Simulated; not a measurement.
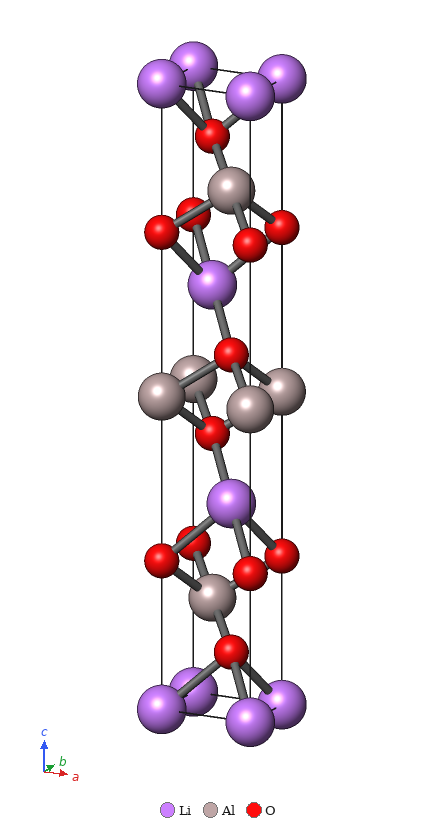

An orthographic ball-and-stick view of the structure, slightly off an axis. The lines enclose the conventional unit cell; boundary atoms appear with their images. Cell: a = 2.78 Å, b = 2.78 Å, c = 14.11 Å, α = 90.00°, β = 90.00°, γ = 120.00°.

About the cell: it is a structure as deposited in the Crystallography Open Database, scaled to 97.7 % of the listed volume, and it is unrelaxed. An electronic-structure calculation with the program was run on it.

**Describe the arrangement of the atoms.**

The stoichiometry is LiAlO2. The structure has R-3m (No. 166) symmetry and a rhombohedral (trigonal R) lattice. Among the common structure types it is α-NaFeO₂ type. Counting shared atoms by their share gives 3 Li, 3 Al, 6 O, or 12 atoms. Li is linked to six O in a distorted octahedral arrangement at about 2.1 Å. Each Al atom is coordinated by six O in a distorted octahedral arrangement at about 1.9 Å. O bonds to three Li and three Al in a distorted octahedral arrangement (about 2.1 Å to Li, 1.9 Å to Al). With all bonds counted the structure is a three-dimensional framework. Leaving out the bonds to Li, what remains is AlO2 layers parallel to (001).

The calculation used DFT, PAW plane waves, PBEsol, with 420 eV cutoff, k-points about 0.26 Å⁻¹ apart, Fermi-Dirac smearing of 0.1 eV, no spin polarisation.

**What does the calculation say: metal or gapped?**

An insulator at this level, with a gap of 6.68 eV on the k-mesh.

**What are the atomic charges by Bader's partition?**

Li +0.89 e; Al +2.54 e; O -1.71 e.

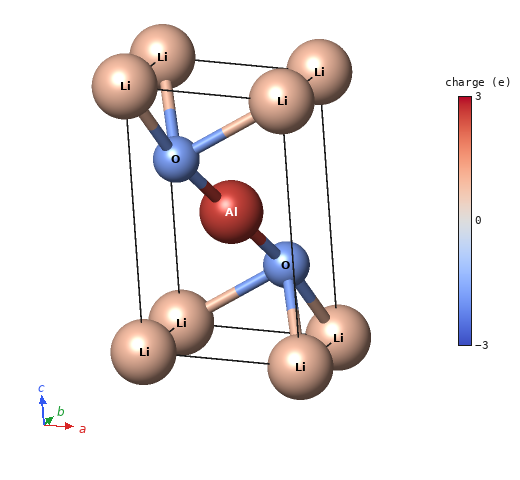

The atoms coloured by those charges. The run's cell of 4 atoms is drawn, so axes and origin can differ from the first picture.

**Has the structure come to rest?**

No. The largest force is 0.64 eV/Å, on O. The pressure is 6.3 GPa, so the cell would expand.

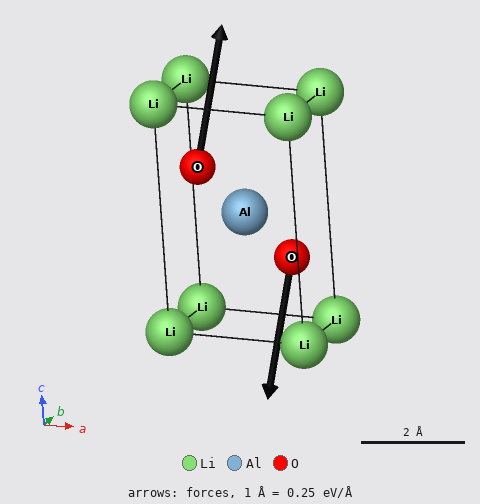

The forces as arrows. The run's cell of 4 atoms is drawn, so axes and origin can differ from the first picture.

The run behind this (4 atoms in its input) needed 31 s on one thread (processor not recorded). The program was a development build.
